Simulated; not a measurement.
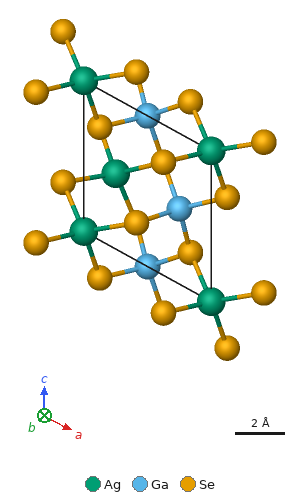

Starting frame of a dynamics run of an 8-atom cell of GaAgSe2 (set up in I-42d). A ball-and-stick model of the reduced simulation cell, seen along the b axis. Bonds to atoms that aren't drawn are left out. Lengths and directions refer to the drawn axes.

Method: DFT, PAW plane waves, PBE.

Input file:
```yaml
crystal:
  lattice:
    - [0.0, 6.059008, 0.0]
    - [6.059008, 0.0, 0.0]
    - [3.029504, 3.029504, -5.50226]
  atoms:
    - { symbol: Ag, position: [0.0, 0.0, 0.0] }
    - { symbol: Ag, position: [0.75, 0.25, 0.5] }
    - { symbol: Ga, position: [0.5, 0.5, 0.0] }
    - { symbol: Ga, position: [0.25, 0.75, 0.5] }
    - { symbol: Se, position: [0.375, 0.4133, 0.75] }
    - { symbol: Se, position: [0.5867, 0.125, 0.25] }
    - { symbol: Se, position: [0.875, 0.8367, 0.75] }
    - { symbol: Se, position: [0.1633, 0.625, 0.25] }
kpoints:
  mp_grid: { grid: [3, 3, 3] }
magnetization:
  spin_polarized: false
scf:
  occupations: { method: fermi_dirac, width: 0.05 }
hamiltonian:
  pseudopotentials: { kind: paw }
  xc: pbe
basis:
  ecutwfc: 420
md:
  timestep: 2.0
  n_steps: 20
  ensemble: nvt_nose_hoover
  temperature: 300.0
  initial_velocities: maxwell_boltzmann
  seed: 161631
```

Launched with:
```bash
dft run input.yaml --threads 2 --pin off --max-ram 2560MiB --backend cpu --events-out ev --progress --plain --runs-dir out
```

Q: Predict how the run goes.

A: Over the second half the temperature averages 236 K (spread ±32 K). The potential energy is still drifting at the end, so the run hasn't reached equilibrium. The potential energy in the second half lies on average 7.2 meV per atom above the first frame. In the second half of the run the atoms are, in the root-mean-square, this far from where they began (common drift taken out): Se 0.09 Å, Ga 0.08 Å, Ag 0.07 Å. The run lasts only 40 fs, too short to tell vibration from diffusion. The conserved quantity stays between −0.0011 and 0.014 meV per atom of its start. A straight-line fit has a slope that amounts to +0.018 meV per atom over 40 fs (under 0.1 % of the mean kinetic energy), and the ripple about it is under 0.1 % of the kinetic energy's fluctuation. With a drift under 2 % and a ripple under 7 %, the integration is accurate.

Along the run:

| time (fs) | potential energy (meV/atom) | T (K) |
| --- | --- | --- |
| 0.0 | 0.0 | 300 |
| 4.0 | -1.2 | 310 |
| 8.0 | -1.5 | 314 |
| 12.0 | -1.1 | 310 |
| 16.0 | 0.0 | 300 |
| 20.0 | 1.6 | 285 |
| 24.0 | 3.7 | 267 |
| 28.0 | 6.0 | 247 |
| 32.0 | 8.4 | 226 |
| 36.0 | 10.7 | 206 |
| 40.0 | 12.9 | 187 |

The paths of the atoms, magnified 5 times:

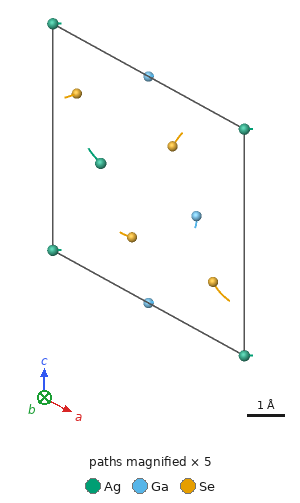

The run behind this (8 atoms in its input) needed 3.7 min of wall time on 2 threads (processor not recorded). The program was a development build.
